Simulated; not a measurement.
**Two runs on TiGa15P16**

System: TiGa15P16 (defect cell, 32 atoms in the cell, total charge +1).
Method of run 1: DFT LDA, scalar-relativistic, plane waves, PAW, spin-polarised.

The structure derives from a Materials Project entry. Text and figures count atoms from 1; the logs count them from 0 in places.

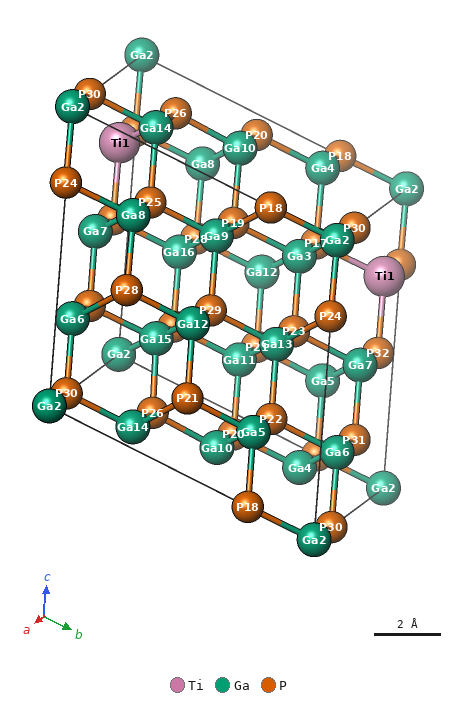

Figure 1. The structure as given in the input (ball-and-stick view of the cell of the calculation, seen slightly off an axis; atoms are numbered from 1 in the order of the input). Near neighbours in the crystal (not all of them lie inside the picture): Ti has 4 P at 2.37 to 2.39 Å; Ga has 4 P at 2.30 to 2.37 Å; P has 3 Ga at 2.30 to 2.37 Å and 1 Ti at 2.37 to 2.39 Å; P has 4 Ga at 2.33 Å.

### Input, run 1
```yaml
crystal:
  lattice:
    - [-5.3913102402, -5.3913102402, 5.3913102402]
    - [5.3913102402, -5.3913102402, -5.3913102402]
    - [5.3913102402, 5.3913102402, 5.3913102402]
  atoms:
    - { symbol: Ti, position: [0.2547049506, 0.004922888, 0.7547330911], spin: 2.0 }
    - { symbol: Ga, position: [-0.000760626, 0.0007951201, 0.0017441133] }
    - { symbol: Ga, position: [0.5014689426, 0.749581586, 0.7503500633] }
    - { symbol: Ga, position: [0.2502339886, 0.7496615646, 0.0016494021] }
    - { symbol: Ga, position: [-0.0012011911, 0.7494071217, 0.2481383465] }
    - { symbol: Ga, position: [0.7504694162, 0.0009573412, 0.2504831951] }
    - { symbol: Ga, position: [0.5015194757, 0.0006565116, 0.4990891556] }
    - { symbol: Ga, position: [-0.0008069394, 0.252138504, 0.7504499602] }
    - { symbol: Ga, position: [0.7504715879, 0.5009461752, 0.7507274802] }
    - { symbol: Ga, position: [0.5015468582, 0.503374807, 0.0016275294] }
    - { symbol: Ga, position: [0.2502091337, 0.5007752955, 0.2503488896] }
    - { symbol: Ga, position: [-0.0012341773, 0.498308699, 0.4989852596] }
    - { symbol: Ga, position: [0.7475711107, 0.7493020775, 0.4989448388] }
    - { symbol: Ga, position: [0.7526753277, 0.2517249216, 0.0013326315] }
    - { symbol: Ga, position: [0.5016063741, 0.2521095106, 0.2531300018] }
    - { symbol: Ga, position: [0.2501737379, 0.2520415279, 0.4991680507] }
    - { symbol: P, position: [0.2489803849, 0.7470653851, 0.748932229] }
    - { symbol: P, position: [-2.17716e-05, 0.7504468038, -0.0003284151] }
    - { symbol: P, position: [0.5007167131, 0.5001327206, 0.7503718637] }
    - { symbol: P, position: [0.2503635911, 0.5002367237, 0.0008928561] }
    - { symbol: P, position: [0.0012135826, 0.5012514317, 0.2509246173] }
    - { symbol: P, position: [0.7508207678, 0.7519949683, 0.2511009255] }
    - { symbol: P, position: [0.4990215949, 0.7502025415, 0.4998443785] }
    - { symbol: P, position: [-0.0077622241, -0.0035717491, 0.7447527911] }
    - { symbol: P, position: [0.7496282642, 0.251175045, 0.7502870986] }
    - { symbol: P, position: [0.506253644, 0.2608068804, 0.0102726517] }
    - { symbol: P, position: [0.2503356536, 0.2513164493, 0.2497945371] }
    - { symbol: P, position: [-0.0001081466, 0.2498654097, 0.500019546] }
    - { symbol: P, position: [0.7509484329, 0.5015223215, 0.5017632203] }
    - { symbol: P, position: [0.7496936406, 0.0006953832, 0.0008231055] }
    - { symbol: P, position: [0.5008299983, 0.0007768556, 0.2497230689] }
    - { symbol: P, position: [0.2518460829, 0.0027030914, 0.4977239013] }
  host:
    lattice:
      - [0.0, 2.6956551201, 2.6956551201]
      - [2.6956551201, 0.0, 2.6956551201]
      - [2.6956551201, 2.6956551201, 0.0]
    atoms:
      - { symbol: Ga, position: [0.0, 0.0, 0.0] }
      - { symbol: P, position: [0.75, 0.75, 0.75] }
total_charge: 1
basis:
  ecutwfc: 420
  xc_grid: 2
kpoints:
  mp_grid: { grid: [2, 2, 2], shift: [0.5, 0.5, 0.5] }
hamiltonian:
  xc: lda
scf:
  occupations: { method: gaussian, width: 0.01 }
output:
  forces: true
  stress: false
  eigenvalues: true
  populations: true
  charged_corrections:
    defect_position: [0.25, 0.0, 0.75]
    epsilon: [[12.4889, 0.0, 0.0], [0.0, 12.4889, 0.0], [0.0, 0.0, 12.4889]]
  write_density: true
  write_potential: true
  elf: true
  volumetric_format: npy
magnetization:
  spin_polarized: true
relax:
  adjacent_minimum: "off"
  f_tol: 0.025
  max_steps: 45
```

Command:
```bash
dft run input.yaml --threads 4 --pin off --max-ram 8192MiB --backend cpu --events-out ev --progress --plain --runs-dir out
```

Hardware: 4 threads of Intel Xeon @ 2.70GHz, 189 GiB of memory available, shared host.

### Output, shortened to warnings, some set-up lines, iterations and results (run 1)
```
WARN: the starting moments were not kept: the SCF closed with an absolute magnetisation of 1.0e-4 μB, where they sum to 2 μB in size (1 site). That is at most 0.1 of that sum. Measured as dr2_m measures the in/out step, that magnetisation stands 8.1e-10 eV from none, at or under the dr2_threshold of 1.6e-5 eV: it is no larger than a step whose dr2_m would equal this threshold. The system may hold …
Basis set: ecut = 420 eV, 12215 PW (Γ), exchange–correlation on 128×128×128 points (8 copies of the dense FFT grid, shifted against one another)
Symmetry: 1 space group operations
k-points: 4 of 8 (time reversal used)
Initial density: superposition of atomic densities (chi_scale 0.1, normalization cell, long waves kept (reshape's long-wave potential 0.09 eV rms))
[...]
SCF iter   1: F=—  HF=-69694.851961 eV  |F-HF|=—  |Δ(HF+E_count)|=         —  Δρ=2.73e-2 (↑2.24e-2 ↓2.73e-2)  dr2=1.85e1  dr2_m=4.24e-1  M=0.000 μB ∫|m|=2.094 μB  β_m=0.30  …
SCF iter   2: F=—  HF=-69692.380021 eV  |F-HF|=—  |Δ(HF+E_count)|=    2.47e0  Δρ=1.95e-2 (↑1.75e-2 ↓1.95e-2)  dr2=8.02e0  dr2_m=3.61e-1  M=0.000 μB ∫|m|=1.730 μB  β_m=0.60  …
SCF iter   3: F=—  HF=-69690.653284 eV  |F-HF|=—  |Δ(HF+E_count)|=    1.73e0  Δρ=5.71e-3 (↑4.28e-3 ↓5.71e-3)  dr2=3.75e-1  dr2_m=6.30e-2  M=0.000 μB ∫|m|=0.907 μB  β_m=0.61  …
SCF iter   4: F=—  HF=-69690.612566 eV  |F-HF|=—  |Δ(HF+E_count)|=   4.07e-2  Δρ=2.75e-3 (↑2.75e-3 ↓2.24e-3)  dr2=6.87e-2  dr2_m=2.52e-2  M=0.000 μB ∫|m|=0.558 μB  β_m=0.64  …
SCF iter   5: F=—  HF=-69690.667662 eV  |F-HF|=—  |Δ(HF+E_count)|=         —  Δρ=2.61e-3 (↑2.61e-3 ↓1.88e-3)  dr2=1.12e-2  dr2_m=2.77e-2  M=0.000 μB ∫|m|=0.111 μB  β_m=0.64  …
[... 25 lines ...]
relax step   3: F+E_penalty+E_count = -69690.72593384 eV  Δ(F+E_penalty+E_count) = -9.898e-3 eV  max|allowed force component| = 4.567e-3 eV/Å  Δτ_max = 0.0225 Å  (7 SCF …
SCF iter   1: F=—  HF=-69690.725934 eV  |F-HF|=—  |Δ(HF+E_count)|=         —  Δρ=7.53e-7 (↑7.53e-7 ↓7.37e-7)  dr2=2.53e-8  dr2_m=6.82e-11  M=0.000 μB ∫|m|=0.000 μB  β_m=0.65  …
SCF iter   2: F=-69690.725934 eV  HF=-69690.725934 eV  |F-HF|=4.53e-9  |Δ(HF+E_count)|=   4.96e-9  Δρ=3.71e-7 (↑3.66e-7 ↓3.71e-7)  dr2=6.74e-9  dr2_m=1.10e-11  M=0.000 μB …
SCF 4 converged in 2 iterations: F = -69690.725934 eV  dr2 = 6.74e-9
relax step   4: F+E_penalty+E_count = -69690.72593393 eV  Δ(F+E_penalty+E_count) = -9.539e-8 eV  max|allowed force component| = 4.565e-3 eV/Å  Δτ_max = 0.0000 Å  (2 SCF …
SCF converged after 2 iterations
Magnetization: 0.0000 μB (143.0000 up, 143.0000 down)
Absolute magnetization: 0.0000 μB (∫|ρ↑−ρ↓|, with the PAW one-centre terms)
Spin contamination: 0.0000 ħ² per cell (⟨S²⟩ above its minimum at these occupations)
Per-site moments (μB) at R_I (Å): [(-4.893508788375279e-8, 0.9738989784905641), (-1.3005996616245477e-9, 0.9591430389781547), (-1.2603747526799073e-9, 0.9591267168391184), (-5.79569371600054e-10, 0.9591422751448768), (1.5756492281161809e-9, 0.9591024673644521), (-2.465713545273557e-10, …
Free energy (F): -69690.725934 eV
Harris-Foulkes:  -69690.725934 eV  (|F-HF|=4.53e-9)
Internal energy: -69690.725934 eV  (E = F + TS)
E sigma→0 (E₀):  -69690.725934 eV
Fermi energy:    7.234755 eV
--- Per-component energies (eV) ---
  E_band       = -1085.513392
  E_kinetic    = 3147.312114
  E_local      = -33966.192179  (includes V_loc(G=0)·N_el)
  E_nonlocal   = 6976.325902
  E_hartree    = 15620.707181
  E_xc         = -2108.067047
  E_vxc        = -1975.220396  (∫ρ·V_xc dr)
  E_paw        = -38330.643287  (= ΣΔE_a)
  E_vpaw       = -6509.154098  (= ΣTr[D̂ρ^β])
  E_aug_tail   = -0.001801  (compensation charges beyond the density's cutoff)
  E_ewald      = -21058.297589
  E_core_change = 28.130773  (= ΣΔE_core)
  E_smearing   = -0.000000  (= −TS)
  E_closure    = -0.000000  (closes the sum)
  E_deformation_potential = 14.058567  (in the stress; not in F)
  Σ components = -69690.725934   (vs F -69690.725934, Δ=0.00e0)
--- Forces (eV/Å), atoms counted from 1 ---
[...]
```

The input of run 2 differs as follows (lines with − go, lines with + come):
```diff
-total_charge: 1
+total_charge: -1
```

How does run 2 compare with run 1?

The total energies belong to different systems, so their difference says nothing on which is more stable or more accurate. The gap on the mesh goes from 1.19 to 0.08 eV. The net moment of the cell goes from 0.00 to 2.00 μB. A charged cell is computed with a uniform neutralising background, so its energy and pressure depend on the cell and aren't those of a real crystal. The number of SCF iterations is the same.

### Output, shortened to warnings, some set-up lines, iterations and results (run 2)
```
Basis set: ecut = 420 eV, 12215 PW (Γ), exchange–correlation on 128×128×128 points (8 copies of the dense FFT grid, shifted against one another)
Symmetry: 1 space group operations
k-points: 4 of 8 (time reversal used)
Initial density: superposition of atomic densities (chi_scale 0.1, normalization cell, long waves kept (reshape's long-wave potential 0.09 eV rms))
[...]
SCF iter   1: F=—  HF=-69681.331590 eV  |F-HF|=—  |Δ(HF+E_count)|=         —  Δρ=2.68e-2 (↑2.64e-2 ↓2.68e-2)  dr2=2.97e1  dr2_m=1.56e-1  M=2.000 μB ∫|m|=2.172 μB  β_m=0.30  …
SCF iter   2: F=—  HF=-69677.113685 eV  |F-HF|=—  |Δ(HF+E_count)|=    4.22e0  Δρ=1.79e-2 (↑1.74e-2 ↓1.79e-2)  dr2=1.15e1  dr2_m=1.09e-1  M=2.000 μB ∫|m|=2.165 μB  β_m=0.51  …
SCF iter   3: F=—  HF=-69674.511368 eV  |F-HF|=—  |Δ(HF+E_count)|=    2.60e0  Δρ=6.13e-3 (↑6.13e-3 ↓5.74e-3)  dr2=7.39e-1  dr2_m=3.12e-2  M=2.000 μB ∫|m|=2.159 μB  β_m=0.53  …
SCF iter   4: F=—  HF=-69674.356124 eV  |F-HF|=—  |Δ(HF+E_count)|=   1.55e-1  Δρ=2.53e-3 (↑2.53e-3 ↓2.13e-3)  dr2=1.04e-1  dr2_m=8.46e-3  M=2.000 μB ∫|m|=2.137 μB  β_m=0.66  …
SCF iter   5: F=—  HF=-69674.379981 eV  |F-HF|=—  |Δ(HF+E_count)|=         —  Δρ=1.42e-3 (↑1.42e-3 ↓6.03e-4)  dr2=1.85e-2  dr2_m=4.08e-3  M=1.999 μB ∫|m|=2.103 μB  β_m=0.66  …
[... 25 lines ...]
relax step   3: F+E_penalty+E_count = -69674.42396943 eV  Δ(F+E_penalty+E_count) = -6.011e-3 eV  max|allowed force component| = 3.620e-3 eV/Å  Δτ_max = 0.0177 Å  (6 SCF …
SCF iter   1: F=—  HF=-69674.423969 eV  |F-HF|=—  |Δ(HF+E_count)|=         —  Δρ=1.92e-6 (↑1.92e-6 ↓1.41e-6)  dr2=7.68e-8  dr2_m=3.26e-9  M=2.000 μB ∫|m|=2.094 μB  β_m=0.65  …
SCF iter   2: F=-69674.423969 eV  HF=-69674.423969 eV  |F-HF|=3.78e-10  |Δ(HF+E_count)|=   8.83e-9  Δρ=1.07e-6 (↑1.07e-6 ↓6.60e-7)  dr2=1.34e-8  dr2_m=1.22e-9  M=2.000 μB …
SCF 4 converged in 2 iterations: F = -69674.423969 eV  dr2 = 1.34e-8
relax step   4: F+E_penalty+E_count = -69674.42396948 eV  Δ(F+E_penalty+E_count) = -5.479e-8 eV  max|allowed force component| = 3.704e-3 eV/Å  Δτ_max = 0.0000 Å  (2 SCF …
SCF converged after 2 iterations
Magnetization: 2.0000 μB (145.0000 up, 143.0000 down)
Absolute magnetization: 2.0756 μB (∫|ρ↑−ρ↓|, with the PAW one-centre terms)
Spin contamination: 0.0102 ħ² per cell (⟨S²⟩ above its minimum at these occupations)
Per-site moments (μB) at R_I (Å): [(0.9321362594334486, 0.9788082481941685), (0.011118516933233085, 0.9583369779835981), (0.011131831464413896, 0.9582879472246788), (0.011132179895581618, 0.9583263780284087), (0.011083626165260756, 0.9583475303740726), (0.0025702193323788353, 0.9594898886386126), …
Free energy (F): -69674.423969 eV
Harris-Foulkes:  -69674.423969 eV  (|F-HF|=3.78e-10)
Internal energy: -69674.423969 eV  (E = F + TS)
E sigma→0 (E₀):  -69674.423969 eV
Fermi energy:    8.629414 eV
--- Per-component energies (eV) ---
  E_band       = -1060.959737
  E_kinetic    = 3178.115537
  E_local      = -33972.589718  (includes V_loc(G=0)·N_el)
  E_nonlocal   = 6982.342378
  E_hartree    = 15630.389172
  E_xc         = -2130.011196
  E_vxc        = -2003.344378  (∫ρ·V_xc dr)
  E_paw        = -38330.093179  (= ΣΔE_a)
  E_vpaw       = -6506.260523  (= ΣTr[D̂ρ^β])
  E_aug_tail   = -0.001801  (compensation charges beyond the density's cutoff)
  E_ewald      = -21060.705935
  E_core_change = 28.130773  (= ΣΔE_core)
  E_smearing   = -0.000000  (= −TS)
  E_closure    = 0.000000  (closes the sum)
  E_deformation_potential = -14.058567  (in the stress; not in F)
  Σ components = -69674.423969   (vs F -69674.423969, Δ=0.00e0)
--- Forces (eV/Å), atoms counted from 1 ---
[...]
```

### The two runs side by side

```tsv
quantity	run 1	run 2
outcome	converged	converged
free energy per atom (eV)	−2177.8352	−2177.3257
gap on the mesh (eV)	1.19	0.08
net moment of the cell (μB)	0.00	2.00
absolute moment of the cell (μB)	0.00	2.08
largest force (eV/Å)	0.006	0.005
SCF iterations	27	27
irreducible k-points	4	4
wall time (shared host)	4.6 min	4.4 min
```

For run 1: Warnings: some starting moments were not kept.
